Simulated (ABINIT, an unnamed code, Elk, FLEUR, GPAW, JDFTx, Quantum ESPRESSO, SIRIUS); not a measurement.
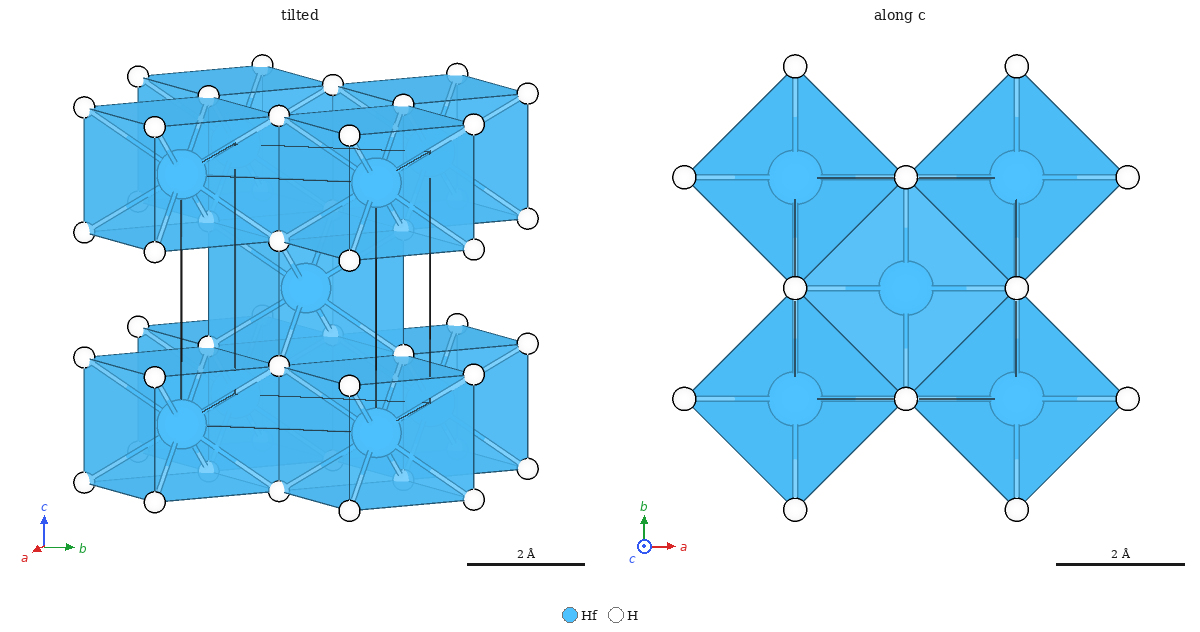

HfH₂, space group I4/mmm (No. 139), a = 3.478 Å, b = 3.478 Å, c = 4.361 Å, α = 90.00°, β = 90.00°, γ = 90.00° (8.79 Å³/atom). An orthographic polyhedral view of the structure, slightly off an axis and along the c axis. The outline marks the conventional unit cell. A few atoms beyond the faces are included. The cell is a structure as deposited in the Crystallography Open Database.

The cell was scaled uniformly, at fixed shape and fractional positions, in eight programs or potential sets. Alike in all runs: functional PBE; k mesh 11 × 11 × 11 on the run's cell of 3 atoms; occupations fermi-dirac, width 0.05 eV; no spin polarisation; no spin-orbit coupling.

Energies from unnamed-code LAPW (all-electron):

```tsv
volume (Å³/atom)	E − E(lowest point) (meV/atom)
8.265	14.25
8.440	5.75
8.616	1.12
8.792	0.00
8.968	2.05
9.144	6.98
9.320	14.51
```

Question: What equilibrium volume and bulk modulus do these points give?

Answer: V0 = 8.76 Å³/atom, B0 = 146 GPa and B0′ = 3.9. V0 lies 0.3 % below the volume of the cell as given.

The same fit in all programs:

| program | V0 (Å³/atom) | B0 (GPa) | B0′ |
| --- | --- | --- | --- |
| unnamed-code LAPW (all-electron) | 8.76 | 146 | 3.9 |
| Elk (all-electron) | 8.76 | 146 | 3.9 |
| Quantum ESPRESSO (SSSP 1.3 efficiency) | 8.76 | 147 | 3.9 |
| ABINIT (JTH PAW PBE v2.0) | 8.74 | 148 | 4.0 |
| JDFTx (PseudoDojo 0.5 standard) | ? | ? | ? |
| GPAW (PAW data 1.2.1) | 8.79 | 149 | 4.0 |
| FLEUR (all-electron) | 8.76 | 146 | 3.9 |
| SIRIUS (PseudoDojo 0.4.1 standard) | 8.75 | 148 | 3.9 |

Question: What does JDFTx (PseudoDojo 0.5 standard) give?

Answer: V0 = 8.75 Å³/atom, B0 = 148 GPa and B0′ = 3.9. The other rows span 8.74 to 8.79 Å³/atom and 146 to 149 GPa.

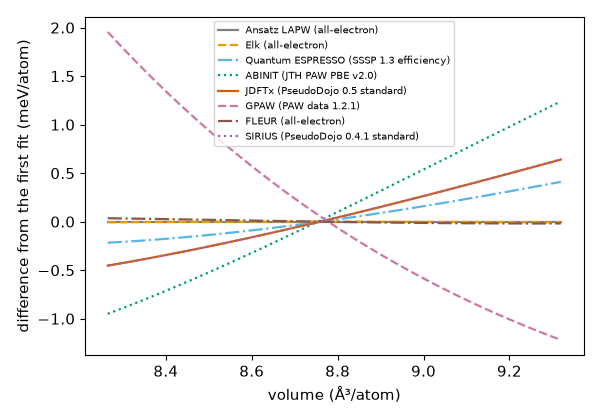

Each fitted curve, counted from its own minimum, less that of unnamed-code LAPW (all-electron). With one functional throughout, the spread comes from potentials, basis sets and numerical settings; B0′ is uncertain by a few tenths over so narrow a range.

Caveat: the cell was scaled at fixed shape and fractional positions, which overstates the stiffness of a crystal with free parameters, most of all of layers and chains.

Wall-clock times with 3 atoms in the input: PBE equation of state in the unnamed code, 3.9 min on 2 threads. The hosts were shared with other jobs. The unnamed code was a development build. The version of Quantum ESPRESSO was 7.5.
